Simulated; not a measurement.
System: SbPt, space group P6_3/mmc (No. 194).

Starting cell:
```
CELL_PARAMETERS angstrom
4.17078 0.00000 0.00000
-2.08539 3.61200 0.00000
0.00000 0.00000 5.46849
ATOMIC_POSITIONS crystal
Sb 0.33333 0.66667 0.25000
Sb 0.66667 0.33333 0.75000
Pt 0.00000 0.00000 0.00000
Pt 0.00000 0.00000 0.50000
```

Calculation: third-order Birch-Murnaghan fit to density functional energies at scaled volumes of the given relaxed cell, shape and atoms relaxed at each volume (as far as symmetry leaves them free); energies count from the fitted minimum; plane waves with PAW datasets, Γ-centred k mesh. Level: PBEsol, no spin polarisation.

- wave cutoff: 420 eV
- k mesh: 12×12×8
- occupations: Gaussian
- smearing width: 0.1 eV

What does the calculation give for the energy above the minimum and pressure against volume? The volume takes the values 19.360, 19.978, 20.596, 21.213, 21.831 Å³/atom.

A third-order Birch–Murnaghan fit gives V0 = 20.59 Å³/atom, B0 = 141 GPa and B′ = 5.1. The energy above the minimum is 36.6 meV/atom at volume 19.360 Å³/atom and 29.2 meV/atom at 21.831 Å³/atom; the lowest computed point is at volume 20.596 Å³/atom (0.0 meV/atom), and no other minimum shows among the points. The pressure falls from 10.17 GPa at volume 19.360 Å³/atom to −7.06 GPa at 21.831 Å³/atom, and changes sign near 20.59 Å³/atom. The solid is metallic at every point.

| volume (Å³/atom) | energy above the minimum (meV/atom) | pressure (GPa) |
| --- | --- | --- |
| 19.360 | 36.6 | 10.17 |
| 19.978 | 8.5 | 4.62 |
| 20.596 | 0.0 | −0.01 |
| 21.213 | 7.8 | −3.86 |
| 21.831 | 29.2 | −7.06 |

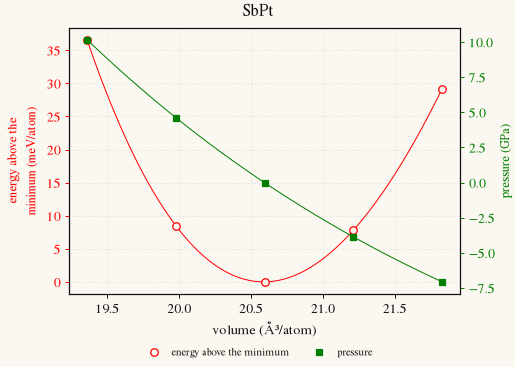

Wall-clock times with 4 atoms in the input, where recorded: PBEsol fixed-volume relaxation (4 runs), 57 to 74 s each; PBEsol cell relaxation, 81 s. They ran on one thread of Arm Neoverse V1. Launch command: `dft run input.yaml --threads 1 --pin off --max-ram 2560MiB --backend cpu --events-out ev --progress --plain --runs-dir out`. The times give a sense of scale, and aren't a controlled comparison. The hosts were shared, and the program was a development build.
